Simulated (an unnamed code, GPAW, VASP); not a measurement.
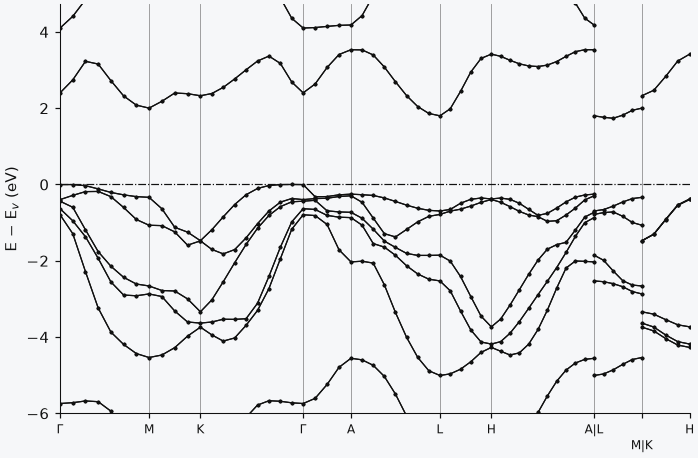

Band structure. Energies are counted from the top of the valence band.

### Which of these calculations gave it?
A. fcc Nb, space group Fm-3m (No. 225), 1 atom in the primitive cell (cubic a = 4.230 Å); PBEsol
B. rocksalt MgSe, space group Fm-3m, 2 atoms in the primitive cell (cubic a = 5.451 Å); LAK
C. CdI2-type SnS2, space group P-3m1 (No. 164), 3 atoms in the cell (a = 3.639 Å, c = 5.868 Å (hexagonal axes)); rSCAN+SOC

C. The bands leave a gap. The gap along this path is 1.74 eV and indirect, from the valence-band top between K and Γ to the conduction-band bottom between L and M; the smallest direct gap is 2.28 eV, between L and M. At L the lowest conduction band lies only 0.06 eV higher. The top valence band spans 1.5 eV and the lowest conduction band 1.8 eV. The direct gaps are 2.50 eV at L, 3.79 eV at A and 2.41 eV at Γ. A hexagonal (primitive) lattice: the path Γ–M–K–Γ–A–L–H–A|L–M|K–H runs through the special points of its Brillouin zone.

Computed with GPAW 26.7.0: rSCAN, GPAW PAW data sets (gpaw-data 1.2.1), spin-orbit coupling, no magnetisation, 6×6×3 k mesh, 600 eV cutoff, Fermi-Dirac smearing of 0.05 eV.

Spin-orbit coupling was added after a scalar SCF, so levels and gaps hold it while energy, forces, pressure and moments don't. This program's spin-orbit splittings come out too wide for heavy elements. The PAW data sets were made with another functional. LDA, GGA and most meta-GGA functionals understate gaps.

Wall-clock times: PBEsol band structure in the unnamed code, 5.2 s on one thread of AMD EPYC 7R13 (Zen 3). The hosts were shared, so the times are rough. One program was a development build of the unnamed code.
